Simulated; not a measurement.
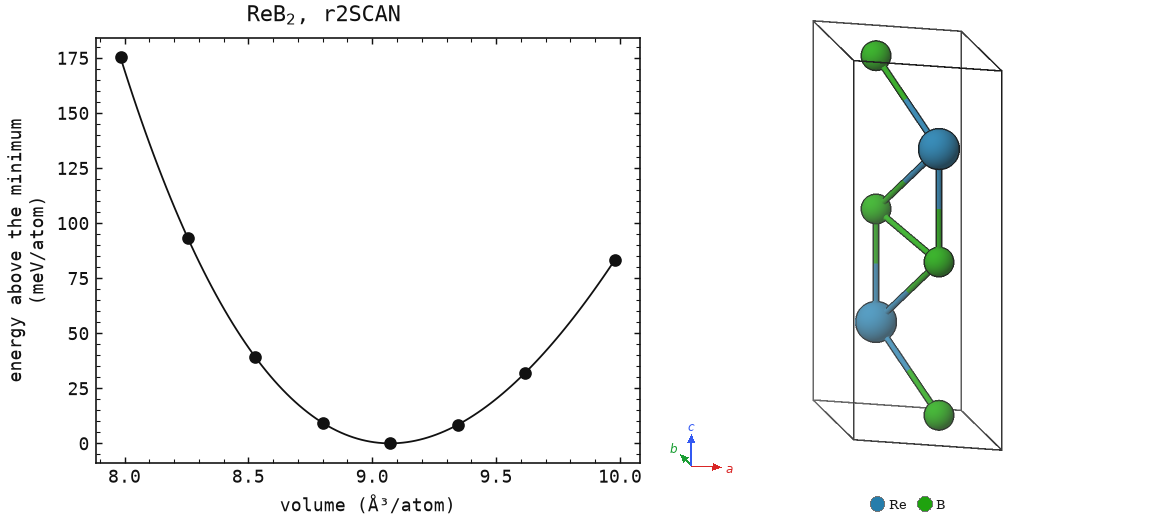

The figure shows the energy above the minimum against volume for ReB₂, space group P6_3/mmc (No. 194). The conventional cell is drawn beside the plot.

Cell as given: a = 2.902 Å, b = 2.902 Å, c = 7.464 Å, α = 90.00°, β = 90.00°, γ = 120.00°; 6 atoms.

Computed with an electronic-structure code: third-order Birch-Murnaghan fit to density functional energies at scaled volumes of the given relaxed cell, shape and atoms relaxed at each volume (as far as symmetry leaves them free); energies count from the fitted minimum; plane waves with PAW datasets, Γ-centred k mesh. Level: r2SCAN, no spin polarisation.

wave cutoff 500 eV; k mesh 12×12×6; occupations Gaussian; smearing width 0.1 eV.

The numbers behind the figure:

| volume (Å³/atom) | energy above the minimum (meV/atom) |
| --- | --- |
| 7.984 | 175.2 |
| 8.256 | 93.1 |
| 8.528 | 39.2 |
| 8.800 | 9.2 |
| 9.072 | 0.0 |
| 9.345 | 8.4 |
| 9.617 | 32.0 |
| 9.980 | 83.3 |

Timing: 8 of the runs behind this (inputs of 6 atoms) took 27 to 77 s of wall time each (median 60 s), on 1 to 2 threads of Arm Neoverse V1 or Arm Neoverse V2. The hosts were shared, and the program was a development build.
